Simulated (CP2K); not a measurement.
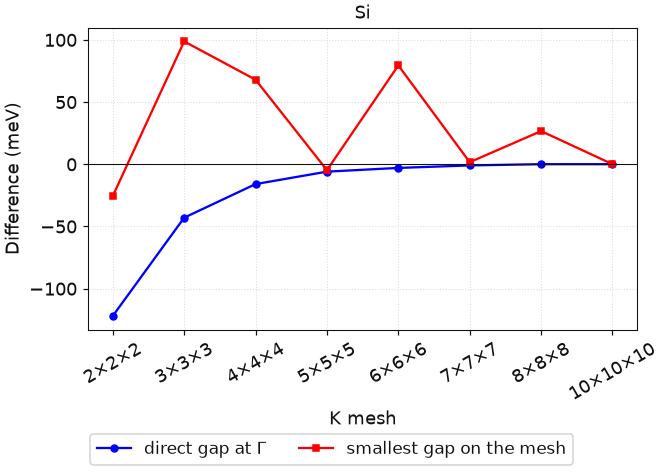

Gaps of Si, space group P-1, 2 atoms in the cell, atoms moved at random, drawn with an rms of 0.15 Å (a = 3.85 Å, b = 3.85 Å, c = 3.85 Å, α = 60.00°, β = 60.00°, γ = 60.00°) as the k mesh is raised, all else fixed. The plot shows differences from the last run. The cell is at 4 GPa in RPBE. Method: RPBE, all electrons (GAPW); pob-DZVP-rev2 basis, no spin polarisation, no spin-orbit coupling, Fermi-Dirac smearing of 0.05 eV (CP2K 2026.2).

How well are these gaps converged with the k mesh?

The direct gap at Γ starts −122 meV from the last run and stays within 10 meV of it from 5×5×5 on. The smallest gap on the mesh also hangs on how near the points fall to the band edges: over the last three meshes it lies between 0.412 and 0.438 eV, so it isn't settled to 10 meV.

```
  k mesh  direct gap at Γ (eV)  smallest gap on the mesh (eV)
   2×2×2                 1.836                          0.386
   3×3×3                 1.915                          0.510
   4×4×4                 1.942                          0.480
   5×5×5                 1.952                          0.407
   6×6×6                 1.955                          0.491
   7×7×7                 1.957                          0.413
   8×8×8                 1.958                          0.438
10×10×10                 1.958                          0.412
```

The basis of atomic orbitals isn't converged, which shifts gaps and empty levels. LDA, GGA and most meta-GGA functionals understate gaps.

Timing: 8 timed runs behind this (RPBE single point; inputs of 2 atoms) took 9.3 to 27 s of wall time each (median 12 s), on one thread of Arm Neoverse V1. Launch command: `OMP_NUM_THREADS=1 cp2k.psmp -i si_converge.inp -o si_converge.out`. The hosts were shared, so the times are rough.
